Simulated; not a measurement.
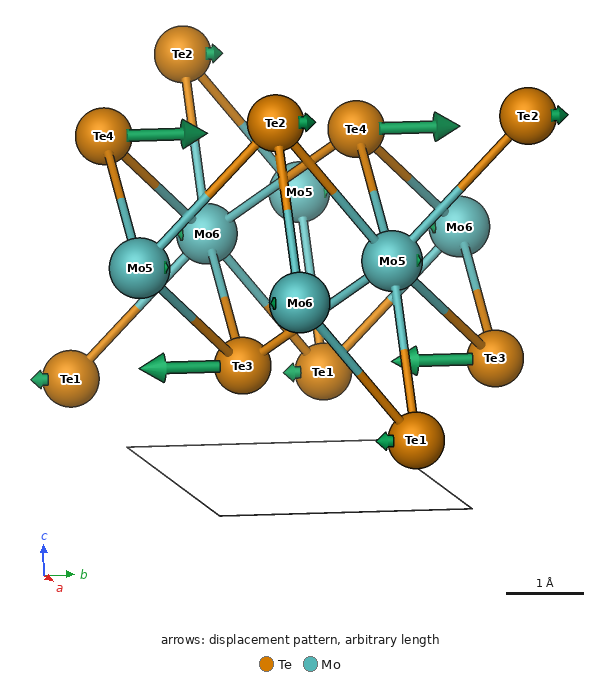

One vibrational mode of solid Te2Mo at the zone centre. The green arrows give the relative displacements of the atoms. Style: ball-and-stick. Shown: the cell of the calculation, outlined in the plane, without the vacuum, slightly off an axis.

Level of theory: DFT PBEsol, scalar-relativistic, plane waves, PAW. Set-up: plane-wave cutoff 420 eV; k-point mesh 6 × 10 × 1; occupations fermi dirac; smearing width 0.15 eV; no spin polarisation.

The frequencies depend somewhat on the k-mesh and the smearing.

> Give the symmetry, activity and frequency of this mode.

This is the B_g mode at 101 cm⁻¹, optical level 3 of 15, counted from below, Raman-active by symmetry. All motion is along b of the drawn cell; atoms of one kind move against one another, with no net shift of any sublattice.

Time and hardware: the PBEsol phonon run behind this took 6.9 min (wall time) on 2 threads of Intel Xeon 6975P-C (Granite Rapids), with a peak memory of 4.1 GiB. The host was shared, so the time is rough. The program was a development build.
